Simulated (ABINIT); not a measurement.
## Run report: GaSe, single-point calculation

GaSe (P6₃/mmc, 8 atoms in the cell), computed with Kohn-Sham DFT of a periodic cell, PBEsol, JTH PAW PBE v2.0, no spin polarisation (ABINIT 10.8.3).

The structure derives from an entry of the Crystallography Open Database.

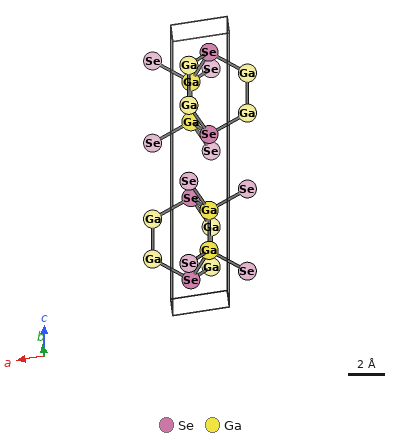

**Figure 1.** The input geometry (ball-and-stick view of the cell of the calculation, seen at an oblique angle; neighbours outside the cell are drawn fainter). Near neighbours in the crystal (not all of them lie inside the picture): Se has 3 Ga at 2.48 Å; Ga has 1 Ga at 2.32 Å and 3 Se at 2.48 Å.

## Results in brief

- outcome: converged
- space group (tolerance 0.01 Å): P6₃/mmc (194)
- electrons treated: 76
- free energy: −9652.5821 eV
- Fermi energy: 2.447 eV
- gap on the k-point mesh: 1.11 eV
- pressure: 0.13 GPa
- largest force (length of the vector): 1.226 eV/Å
- hardware: 1 thread of Arm Neoverse V1, 24 GiB of memory available, shared host
- wall time: 3 min
- peak memory: 0.26 GiB

## Input file
```
pp_dirpath "./"
pseudos "Se.GGA_PBE-JTH.xml, Ga.GGA_PBE-JTH.xml"

acell 3.742 3.742 15.919 Angstrom
rprim
     1.0000000000     0.0000000000     0.0000000000
    -0.5000000000     0.8660254038     0.0000000000
     0.0000000000     0.0000000000     1.0000000000
ntypat 2
znucl 34 31
natom 8
typat 1 1 1 1 2 2 2 2
xred
     0.6666666667     0.3333333333     0.4000000000
     0.3333333333     0.6666666667     0.9000000000
     0.6666666667     0.3333333333     0.1000000000
     0.3333333333     0.6666666667     0.6000000000
     0.6666666667     0.3333333333     0.8230000000
     0.3333333333     0.6666666667     0.3230000000
     0.6666666667     0.3333333333     0.6770000000
     0.3333333333     0.6666666667     0.1770000000

ecut 17.0
pawecutdg 34.0

kptopt 1
ngkpt 6 6 2
nshiftk 1
shiftk 0.0 0.0 0.0

ixc -116133

nband 46
occopt 3
tsmear 0.00183747

nstep 100
tolvrs 1.0e-9

iomode 3
prtwf 0
prteig 0
prtebands 0
enunit 1
prtden 1
prtvha 1
prtvclmb 1
prtpot 1
```

Launch command:
```bash
abinit run.abi > log 2>&1
```

## Log
```
.Version 10.8.3 of ABINIT
 Symmetries : space group P6_3/m m c (#194); Bravais hP (primitive hexag.)
================================================================================
 Values of the parameters that define the memory need of the present run
     intxc =       0    ionmov =       0      iscf =      17    lmnmax =      18
     lnmax =       6     mgfft =     120  mpssoang =       3    mqgrid =    7897
     natom =       8  nloc_mem =       2    nspden =       1   nspinor =       1
    nsppol =       1      nsym =      24    n1xccc =       1    ntypat =       2
    occopt =       3   xclevel =       2
       mpw =        4398          nfft =      108000          nkpt =          14
 PAW method is used; the additional fine FFT grid is defined by:
   mgfftf=       160    nfftf =    256000
================================================================================
================================================================================

--------------------------------------------------------------------------------
------------- Echo of variables that govern the present computation ------------
--------------------------------------------------------------------------------
 -outvars: echo values of preprocessed input variables --------
            acell      7.0713551631E+00  7.0713551631E+00  3.0082550198E+01 Bohr
              amu      7.89600000E+01  6.97230000E+01
             ecut      1.70000000E+01 Hartree
           enunit           1
              ixc     -116133
         kptrlatt        6    0    0      0    6    0      0    0    2
          kptrlen      4.24281310E+01
            natom           8
            nband          46
            ngfft          30      30     120
          ngfftdg          40      40     160
             nkpt          14
            nstep         100
             nsym          24
           ntypat           2
           occopt           3
        pawecutdg      3.40000000E+01 Hartree
         pawxcdev           0
        prtebands           0
           prteig           0
           prtpot           1
         prtvclmb           1
           prtvha           1
            prtwf           0
            rprim      1.0000000000E+00  0.0000000000E+00  0.0000000000E+00
                      -5.0000000000E-01  8.6602540380E-01  0.0000000000E+00
                       0.0000000000E+00  0.0000000000E+00  1.0000000000E+00
          spgroup         194
           tolvrs      1.00000000E-09
           tsmear      1.83747000E-03 Hartree
            typat      1  1  1  1  2  2  2  2
           useylm           1
           xangst      1.8710000000E+00  1.0802223537E+00  6.3676000000E+00
                       6.3651376585E-17  2.1604447073E+00  1.4327100000E+01
                       1.8710000000E+00  1.0802223537E+00  1.5919000000E+00
                       6.3651376585E-17  2.1604447073E+00  9.5514000000E+00
                       1.8710000000E+00  1.0802223537E+00  1.3101337000E+01
                       6.3651376585E-17  2.1604447073E+00  5.1418370000E+00
                       1.8710000000E+00  1.0802223537E+00  1.0777163000E+01
                       6.3651376585E-17  2.1604447073E+00  2.8176630000E+00
            xcart      3.5356775816E+00  2.0413244035E+00  1.2033020079E+01
                       1.2028366928E-16  4.0826488071E+00  2.7074295178E+01
                       3.5356775816E+00  2.0413244035E+00  3.0082550198E+00
                       1.2028366928E-16  4.0826488071E+00  1.8049530119E+01
                       3.5356775816E+00  2.0413244035E+00  2.4757938813E+01
                       1.2028366928E-16  4.0826488071E+00  9.7166637141E+00
                       3.5356775816E+00  2.0413244035E+00  2.0365886484E+01
                       1.2028366928E-16  4.0826488071E+00  5.3246113851E+00
             xred      6.6666666667E-01  3.3333333333E-01  4.0000000000E-01
                       3.3333333333E-01  6.6666666667E-01  9.0000000000E-01
                       6.6666666667E-01  3.3333333333E-01  1.0000000000E-01
                       3.3333333333E-01  6.6666666667E-01  6.0000000000E-01
                       6.6666666667E-01  3.3333333333E-01  8.2300000000E-01
                       3.3333333333E-01  6.6666666667E-01  3.2300000000E-01
                       6.6666666667E-01  3.3333333333E-01  6.7700000000E-01
                       3.3333333333E-01  6.6666666667E-01  1.7700000000E-01
            znucl       34.00000   31.00000

================================================================================

 chkinp: Checking input parameters for consistency.

================================================================================
== DATASET  1 ==================================================================

--- !DatasetInfo
iteration_state: {dtset: 1, }
dimensions: {natom: 8, nkpt: 14, mband: 46, nsppol: 1, nspinor: 1, nspden: 1, mpw: 4398, }
cutoff_energies: {ecut:  17.0, pawecutdg:  34.0, }
electrons: {nelect:   7.60000000E+01, charge:   0.00000000E+00, occopt:   3.00000000E+00, tsmear:   1.83747000E-03, }
meta: {optdriver: 0, ionmov: 0, optcell: 0, iscf: 17, paral_kgb: 0, }
...

 Real(R)+Recip(G) space primitive vectors, cartesian coordinates (Bohr,Bohr^-1):
 R(1)=  7.0713552  0.0000000  0.0000000  G(1)=  0.1414156  0.0816463  0.0000000
 R(2)= -3.5356776  6.1239732  0.0000000  G(2)=  0.0000000  0.1632927  0.0000000
 R(3)=  0.0000000  0.0000000 30.0825502  G(3)=  0.0000000  0.0000000  0.0332419
 Unit cell volume ucvol=  1.3027185E+03 bohr^3
 Angles (23,13,12)=  9.00000000E+01  9.00000000E+01  1.20000000E+02 degrees

 Coarse grid specifications (used for wave-functions):

 getcut: wavevector=  0.0000  0.0000  0.0000  ngfft=  30  30 120
         ecut(hartree)=     17.000   => boxcut(ratio)=   2.14920

 Fine grid specifications (used for densities):

 getcut: wavevector=  0.0000  0.0000  0.0000  ngfft=  40  40 160
         ecut(hartree)=     34.000   => boxcut(ratio)=   2.02629

--- Pseudopotential description ------------------------------------------------
- pspini: atom type   1  psp file is ./Se.GGA_PBE-JTH.xml
 Pseudopotential format is: paw10
 basis_size (lnmax)=  4 (lmn_size=  8), orbitals=   0   0   1   1
 Spheres core radius: rc_sph= 2.21132333
 Shapefunction is BESSEL type: shapef(r,l)=aa(1,l)*jl(q(1,l)*r)+aa(2,l)*jl(q(2,l)*r)
 Radius for shape functions =  2.00656599
 Compensation charge density is not taken into account in XC energy/potential

- pspini: atom type   2  psp file is ./Ga.GGA_PBE-JTH.xml
 Pseudopotential format is: paw10
 basis_size (lnmax)=  6 (lmn_size= 18), orbitals=   0   0   1   1   2   2
 Spheres core radius: rc_sph= 2.10359248
 Shapefunction is BESSEL type: shapef(r,l)=aa(1,l)*jl(q(1,l)*r)+aa(2,l)*jl(q(2,l)*r)
 Radius for shape functions =  1.80829011
 Compensation charge density is not taken into account in XC energy/potential

   1.66630543E+04                                ecore*ucvol(ha*bohr**3)
--------------------------------------------------------------------------------

================================================================================

--- !BeginCycle
iteration_state: {dtset: 1, }
solver: {iscf: 17, nstep: 100, nline: 4, wfoptalg: 10, }
tolerances: {tolvrs: 1.00E-09, }
...

     iter   Etot(hartree)      deltaE(h)  residm     nres2
 ETOT  1  -354.55761630589    -3.546E+02 7.056E-02 5.635E+00
 ETOT  2  -354.72748309201    -1.699E-01 3.080E-03 7.608E-01
 ETOT  3  -354.72578214238     1.701E-03 7.232E-04 8.388E-02
 ETOT  4  -354.72578865015    -6.508E-06 4.313E-02 9.067E-03
 ETOT  5  -354.72580817507    -1.952E-05 9.231E-04 2.440E-03
 ETOT  6  -354.72584706238    -3.889E-05 1.441E-04 3.116E-04
 ETOT  7  -354.72584757021    -5.078E-07 1.847E-04 7.126E-05
 ETOT  8  -354.72584937255    -1.802E-06 4.079E-05 8.302E-06
 ETOT  9  -354.72584949941    -1.269E-07 5.394E-05 1.876E-06
 ETOT 10  -354.72584951128    -1.188E-08 2.201E-05 3.376E-07
 ETOT 11  -354.72584951991    -8.622E-09 1.349E-05 4.055E-08
 ETOT 12  -354.72584952042    -5.112E-10 1.074E-05 9.820E-09
 ETOT 13  -354.72584952050    -8.652E-11 6.665E-06 1.211E-09
 ETOT 14  -354.72584952052    -1.313E-11 6.847E-06 6.556E-11

 At SCF step   14       nres2   =  6.56E-11 < tolvrs=  1.00E-09 =>converged.

 Cartesian components of stress tensor (hartree/bohr^3)
  sigma(1 1)=  2.83906272E-05  sigma(3 2)=  0.00000000E+00
  sigma(2 2)=  2.83906268E-05  sigma(3 1)=  0.00000000E+00
  sigma(3 3)= -6.99584088E-05  sigma(2 1)=  0.00000000E+00

--- !ResultsGS
iteration_state: {dtset: 1, }
comment   : Summary of ground state results
lattice_vectors:
- [  7.0713552,   0.0000000,   0.0000000, ]
- [ -3.5356776,   6.1239732,   0.0000000, ]
- [  0.0000000,   0.0000000,  30.0825502, ]
lattice_lengths: [   7.07136,    7.07136,   30.08255, ]
lattice_angles: [ 90.000,  90.000, 120.000, ] # degrees, (23, 13, 12)
lattice_volume:   1.3027185E+03
convergence: {deltae: -1.313E-11, res2:  6.556E-11, residm:  6.847E-06, diffor: null, }
etotal    :  -3.54725850E+02
entropy   :   0.00000000E+00
fermie    :   8.99266069E-02
cartesian_stress_tensor: # hartree/bohr^3
- [  2.83906272E-05,   0.00000000E+00,   0.00000000E+00, ]
- [  0.00000000E+00,   2.83906268E-05,   0.00000000E+00, ]
- [  0.00000000E+00,   0.00000000E+00,  -6.99584088E-05, ]
pressure_GPa:   1.2923E-01
xred      :
- [  6.6667E-01,   3.3333E-01,   4.0000E-01, Se]
- [  3.3333E-01,   6.6667E-01,   9.0000E-01, Se]
- [  6.6667E-01,   3.3333E-01,   1.0000E-01, Se]
- [  3.3333E-01,   6.6667E-01,   6.0000E-01, Se]
- [  6.6667E-01,   3.3333E-01,   8.2300E-01, Ga]
- [  3.3333E-01,   6.6667E-01,   3.2300E-01, Ga]
- [  6.6667E-01,   3.3333E-01,   6.7700E-01, Ga]
- [  3.3333E-01,   6.6667E-01,   1.7700E-01, Ga]
cartesian_forces: # hartree/bohr
- [ -2.37988791E-28,  -2.47325206E-28,  -7.77568471E-03, ]
- [ -9.51955163E-30,  -1.15418430E-28,  -7.77568471E-03, ]
- [ -8.56759647E-29,   1.92364049E-28,   7.77568471E-03, ]
- [  2.18949688E-28,   1.92364049E-28,   7.77568471E-03, ]
- [ -9.51955163E-30,  -2.74805785E-29,   2.38485956E-02, ]
- [ -9.51955163E-30,  -2.74805785E-29,   2.38485956E-02, ]
- [  1.42793274E-28,   6.04572727E-29,  -2.38485956E-02, ]
- [ -9.51955163E-30,  -2.74805785E-29,  -2.38485956E-02, ]
force_length_stats: {min:   7.77568471E-03, max:   2.38485956E-02, mean:   1.58121401E-02, }
...

 Integrated electronic density in atomic spheres:
 ------------------------------------------------
 Atom  Sphere_radius  Integrated_density
    1        2.21132          3.94112849
    2        2.21132          3.94112849
    3        2.21132          3.94112849
    4        2.21132          3.94112849
    5        2.10359         11.05429820
    6        2.10359         11.05429820
    7        2.10359         11.05429820
    8        2.10359         11.05429820

================================================================================

 ----iterations are completed or convergence reached----

 Mean square residual over all n,k,spin=   20.049E-09; max=  68.469E-07
 reduced coordinates (array xred) for    8 atoms
       0.666666666667      0.333333333333      0.400000000000
       0.333333333333      0.666666666667      0.900000000000
       0.666666666667      0.333333333333      0.100000000000
       0.333333333333      0.666666666667      0.600000000000
       0.666666666667      0.333333333333      0.823000000000
       0.333333333333      0.666666666667      0.323000000000
       0.666666666667      0.333333333333      0.677000000000
       0.333333333333      0.666666666667      0.177000000000
 rms dE/dt=  3.0806E-01; max dE/dt=  7.1743E-01; dE/dt below (all hartree)
    1       0.000000000000      0.000000000000      0.233912425591
    2       0.000000000000      0.000000000000      0.233912425591
    3       0.000000000000     -0.000000000000     -0.233912425591
    4      -0.000000000000     -0.000000000000     -0.233912425591
    5       0.000000000000      0.000000000000     -0.717426573191
    6       0.000000000000      0.000000000000     -0.717426573191
    7      -0.000000000000      0.000000000000      0.717426573191
    8       0.000000000000      0.000000000000      0.717426573191

 cartesian coordinates (angstrom) at end:
    1      1.87100000000000     1.08022235367320     6.36760000000000
    2      0.00000000000000     2.16044470734640    14.32709999999999
    3      1.87100000000000     1.08022235367320     1.59190000000000
    4      0.00000000000000     2.16044470734640     9.55140000000000
    5      1.87100000000000     1.08022235367320    13.10133700000000
    6      0.00000000000000     2.16044470734640     5.14183700000000
    7      1.87100000000000     1.08022235367320    10.77716300000000
    8      0.00000000000000     2.16044470734640     2.81766300000000

 cartesian forces (hartree/bohr) at end:
    1     -0.00000000000000    -0.00000000000000    -0.00777568470920
    2     -0.00000000000000    -0.00000000000000    -0.00777568470920
    3     -0.00000000000000     0.00000000000000     0.00777568470920
    4      0.00000000000000     0.00000000000000     0.00777568470920
    5     -0.00000000000000    -0.00000000000000     0.02384859556326
    6     -0.00000000000000    -0.00000000000000     0.02384859556326
    7      0.00000000000000     0.00000000000000    -0.02384859556326
    8     -0.00000000000000    -0.00000000000000    -0.02384859556326
 frms,max,avg= 1.0240579E-02 2.3848596E-02   0.000E+00  0.000E+00  0.000E+00 h/b

 cartesian forces (eV/Angstrom) at end:
    1     -0.00000000000000    -0.00000000000000    -0.39984178406232
    2     -0.00000000000000    -0.00000000000000    -0.39984178406232
    3     -0.00000000000000     0.00000000000000     0.39984178406232
    4      0.00000000000000     0.00000000000000     0.39984178406232
    5     -0.00000000000000    -0.00000000000000     1.22634409110119
    6     -0.00000000000000    -0.00000000000000     1.22634409110119
    7      0.00000000000000     0.00000000000000    -1.22634409110119
    8     -0.00000000000000    -0.00000000000000    -1.22634409110119
 frms,max,avg= 5.2659176E-01 1.2263441E+00   0.000E+00  0.000E+00  0.000E+00 e/A
 length scales=  7.071355163147  7.071355163147 30.082550198326 bohr
              =  3.742000000000  3.742000000000 15.919000000000 angstroms
 Fermi (or HOMO) energy (eV) =   2.44703   Average Vxc (eV)=  -9.25304
 Eigenvalues (   eV  ) for nkpt=  14  k points:
 kpt#   1, nband= 46, wtk=  0.01389, kpt=  0.0000  0.0000  0.0000 (reduced coord)
 -13.23629  -13.23622  -13.04881  -13.04881  -13.04874  -13.04874  -12.96562  -12.96562
 -12.96561  -12.96561  -12.93718  -12.93718  -12.93716  -12.93716  -12.76771  -12.76771
 -12.76757  -12.76757  -12.74272  -12.73317  -12.23065  -12.01734  -11.99071  -11.75839
  -5.43716   -5.05101   -2.78566   -1.64278    0.21225    0.71937    0.71937    0.85373
   0.85373    0.86236    0.86236    1.00521    1.00521    1.91586    3.02857    4.07139
   4.31927    4.40271    5.87965    5.87965    5.96090    5.96090
 prteigrs : prtvol=0 or 1, do not print more k-points.

--- !EnergyTerms
iteration_state     : {dtset: 1, }
comment             : Components of total free energy in Hartree
kinetic             :  3.32863386739180E+01
hartree             :  1.38473981895546E+02
xc                  : -3.14358794211317E+01
Ewald energy        : -1.73602779417973E+02
psp_core            :  1.27909861128137E+01
local_psp           : -3.47125913809984E+02
PAW spherical_terms :  1.28874183822422E+01
internal            : -3.54725847584568E+02
'-kT*entropy'       : -3.18449579469457E-08
total_energy        : -3.54725847616413E+02
total_energy_eV     : -9.65258205092322E+03
...

--- !EnergyTermsDC
iteration_state     : {dtset: 1, }
comment             : '"Double-counting" decomposition of free energy'
band_energy         : -2.40520327788023E+01
Ewald energy        : -1.73602779417973E+02
psp_core            :  1.27909861128137E+01
xc_dc               : -1.47384680509742E+02
PAW spherical_terms : -2.24773428949687E+01
internal            : -3.54725849488672E+02
'-kT*entropy'       : -3.18449579469457E-08
total_energy_dc     : -3.54725849520517E+02
total_energy_dc_eV  : -9.65258210273653E+03
...

--- !EnergyTermsWithPAWCore
iteration_state     : {dtset: 1, }
comment             : 'Components of total free energy, including PAW core contributions'
Total energy        : -1.74842689959347E+04
Total energy DC     : -1.74842689978388E+04
Total energy (eV)   : -4.75771196877010E+05
Total energy DC (eV): -4.75771196928823E+05
...

 Cartesian components of stress tensor (hartree/bohr^3)
  sigma(1 1)=  2.83906272E-05  sigma(3 2)=  0.00000000E+00
  sigma(2 2)=  2.83906268E-05  sigma(3 1)=  0.00000000E+00
  sigma(3 3)= -6.99584088E-05  sigma(2 1)=  0.00000000E+00

-Cartesian components of stress tensor (GPa)         [Pressure=  1.2923E-01 GPa]
- sigma(1 1)=  8.35281090E-01  sigma(3 2)=  0.00000000E+00
- sigma(2 2)=  8.35281080E-01  sigma(3 1)=  0.00000000E+00
- sigma(3 3)= -2.05824745E+00  sigma(2 1)=  0.00000000E+00

== END DATASET(S) ==============================================================
================================================================================

 -outvars: echo values of variables after computation  --------
            acell      7.0713551631E+00  7.0713551631E+00  3.0082550198E+01 Bohr
           etotal     -3.5472584952E+02
            fcart     -2.3798879078E-28 -2.4732520636E-28 -7.7756847092E-03
                      -9.5195516313E-30 -1.1541842963E-28 -7.7756847092E-03
                      -8.5675964682E-29  1.9236404939E-28  7.7756847092E-03
                       2.1894968752E-28  1.9236404939E-28  7.7756847092E-03
                      -9.5195516313E-30 -2.7480578484E-29  2.3848595563E-02
                      -9.5195516313E-30 -2.7480578484E-29  2.3848595563E-02
                       1.4279327447E-28  6.0457272665E-29 -2.3848595563E-02
                      -9.5195516313E-30 -2.7480578484E-29 -2.3848595563E-02
            rprim      1.0000000000E+00  0.0000000000E+00  0.0000000000E+00
                      -5.0000000000E-01  8.6602540380E-01  0.0000000000E+00
                       0.0000000000E+00  0.0000000000E+00  1.0000000000E+00
           strten      2.8390627192E-05  2.8390626839E-05 -6.9958408754E-05
                       0.0000000000E+00  0.0000000000E+00  0.0000000000E+00
           xangst      1.8710000000E+00  1.0802223537E+00  6.3676000000E+00
                       6.3651376585E-17  2.1604447073E+00  1.4327100000E+01
                       1.8710000000E+00  1.0802223537E+00  1.5919000000E+00
                       6.3651376585E-17  2.1604447073E+00  9.5514000000E+00
                       1.8710000000E+00  1.0802223537E+00  1.3101337000E+01
                       6.3651376585E-17  2.1604447073E+00  5.1418370000E+00
                       1.8710000000E+00  1.0802223537E+00  1.0777163000E+01
                       6.3651376585E-17  2.1604447073E+00  2.8176630000E+00
             xred      6.6666666667E-01  3.3333333333E-01  4.0000000000E-01
                       3.3333333333E-01  6.6666666667E-01  9.0000000000E-01
                       6.6666666667E-01  3.3333333333E-01  1.0000000000E-01
                       3.3333333333E-01  6.6666666667E-01  6.0000000000E-01
                       6.6666666667E-01  3.3333333333E-01  8.2300000000E-01
                       3.3333333333E-01  6.6666666667E-01  3.2300000000E-01
                       6.6666666667E-01  3.3333333333E-01  6.7700000000E-01
                       3.3333333333E-01  6.6666666667E-01  1.7700000000E-01
 Calculation completed.
```

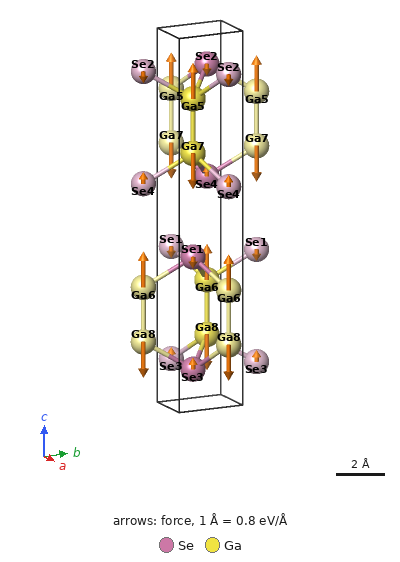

**Figure 2.** Forces on the atoms as orange arrows (ball-and-stick view of the cell of the calculation, seen slightly off an axis; neighbours outside the cell are drawn fainter; atoms are numbered from 1 in the order of the input). The largest act on all 4 Ga atoms (1.23 eV/Å); all 4 Se atoms (0.40 eV/Å). The geometry is not a stationary point of this energy.
